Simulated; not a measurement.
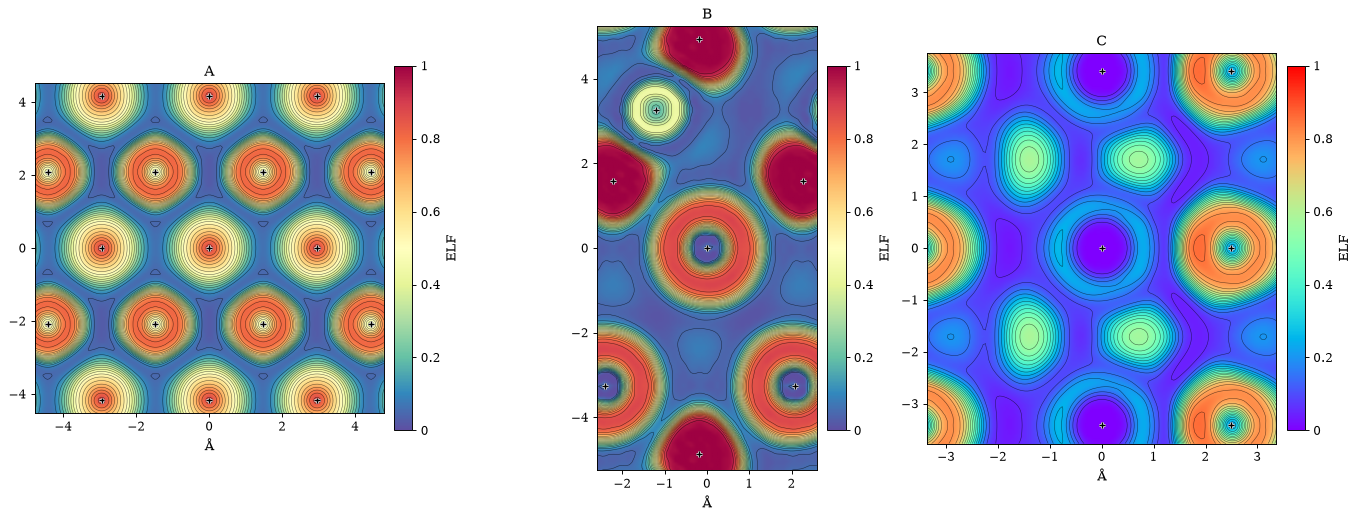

The electron localisation function of 3 systems, each on a plane through atoms (crosses mark nuclei in the plane).

These are results of DFT, r2SCAN+rVV10, plane waves, PAW, not measurements.

System 1: Ba₂MgH₆, the (110) plane of the conventional cell. Space group P-3m1; a cell that goes back to a database of computed crystals (as listed there, or changed since), not necessarily the ambient phase; started from the database structure prototype, which need not be the ambient phase.

System 2: In₂O₃, the (11̄0) plane of the conventional cell. Space group P-3m1; started from the A-type La2O3 prototype, which need not be the ambient phase.

```yaml
crystal:
  lattice:
    - [3.41868, 0.00000, 0.00000]
    - [-1.70934, 2.96066, 0.00000]
    - [0.00000, 0.00000, 6.02709]
  atoms:
    - { symbol: In, position: [0.33333, 0.66667, 0.23812] }
    - { symbol: In, position: [0.66667, 0.33333, 0.76188] }
    - { symbol: O, position: [0.00000, 0.00000, 0.00000] }
    - { symbol: O, position: [0.33333, 0.66667, 0.65294] }
    - { symbol: O, position: [0.66667, 0.33333, 0.34706] }
```

System 3: AgF, the (011̄) plane of the conventional cell. Space group Pm-3m; started from the CsCl prototype, which need not be the ambient phase.

```
CELL_PARAMETERS angstrom
2.95487 0.00000 0.00000
0.00000 2.95487 0.00000
0.00000 0.00000 2.95487
ATOMIC_POSITIONS crystal
Ag 0.00000 0.00000 0.00000
F 0.50000 0.50000 0.50000
```

Which map belongs to which system?

Panel A is system 3, AgF: the plane holds Ag and F. Ag–F (2.56 Å): the ELF is about 0.05 at the midpoint; no shared electron pair shows on this line. Panel B is system 1, Ba₂MgH₆: the plane holds Ba, Mg and H. Mg–H (1.96 Å): the ELF climbs to about 1 towards the hydrogen (an ionic contact to a hydride ion). Panel C is system 2, In₂O₃: the plane holds In and O.

Time and hardware: 3 timed runs behind this (r2SCAN+rVV10 single point; inputs of 2 to 9 atoms) took 3.8 to 19 s of wall time each, on 2 to 4 threads of Arm Neoverse V1. Launch command of the longest: `dft run input.yaml --threads 2 --pin off --max-ram 2211MiB --backend cpu --events-out ev --progress --plain --runs-dir out`. The hosts were shared, so the times are rough. The program was a development build.
